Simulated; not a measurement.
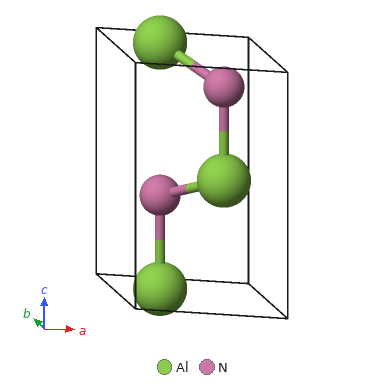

System: AlN, space group P6_3mc (No. 186). The picture shows the cell.

Input of the run:
```
crystal:
  lattice:
    - [3.113, 0.0, 0.0]
    - [-1.5565, 2.695937082, 0.0]
    - [0.0, 0.0, 4.981]
  atoms:
    - { symbol: Al, position: [0.6666666667, 0.3333333333, 0.5] }
    - { symbol: Al, position: [0.3333333333, 0.6666666667, 0.0] }
    - { symbol: "N", position: [0.6666666667, 0.3333333333, 0.88] }
    - { symbol: "N", position: [0.3333333333, 0.6666666667, 0.38] }
hamiltonian:
  xc: lda
  pseudopotentials: { kind: paw }
kpoints:
  mp_grid: { grid: [7, 7, 5] }
scf:
  occupations: { method: fixed }
output:
  forces: true
  stress: true
elastic:
  mode: relaxed_ion
  stencil: two_point
```

Launched with:
```bash
dft run input.yaml --threads 2 --pin off --max-ram 5632MiB --backend cpu --events-out ev --progress --plain --runs-dir out
```

Computed with an electronic-structure code: plane-wave DFT, no spin polarisation; elastic constants in Voigt order on the axes of the given cell. Level: LDA.

k mesh 7×7×5; occupations fixed; potentials built-in PAW; wave cutoff 420 eV; density cutoff 1680 eV; program settings xc grid level 1.

Predict the Young's modulus as a surface whose radius and colour give its value in each direction.

Over all directions E runs from 290 to 321 GPa, a ratio of 1.11, so the solid is nearly isotropic. E is 321 GPa along x, 321 GPa along y and 317 GPa along z, and 294 GPa along the body diagonal x + y + z. The Hill averages are K = 191 GPa and G = 123 GPa; K/G = 1.55.

Stiffness matrix C (GPa), Voigt order:
|  | xx | yy | zz | yz | xz | xy |
| --- | --- | --- | --- | --- | --- | --- |
| xx | 373.9 | 123.1 | 94.5 | 0.0 | 0.0 | 0.0 |
| yy | 123.1 | 373.9 | 94.5 | 0.0 | 0.0 | 0.0 |
| zz | 94.5 | 94.5 | 352.8 | 0.0 | 0.0 | 0.0 |
| yz | 0.0 | 0.0 | 0.0 | 114.6 | 0.0 | 0.0 |
| xz | 0.0 | 0.0 | 0.0 | 0.0 | 114.6 | 0.0 |
| xy | 0.0 | 0.0 | 0.0 | 0.0 | 0.0 | 125.4 |

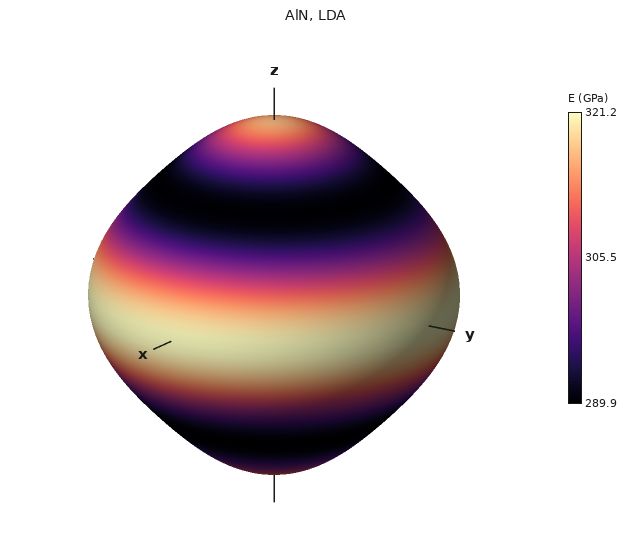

Limits of the calculation: cell stressed by over 3 GPa.

Timing: the LDA elastic-constant run behind this (4 atoms in its input) took 58 s of wall time on 2 threads of Intel Xeon at 2.5 GHz (Skylake/Cascade Lake), with a peak memory of 0.37 GiB. The host was shared, so the time is rough. The program was a development build.
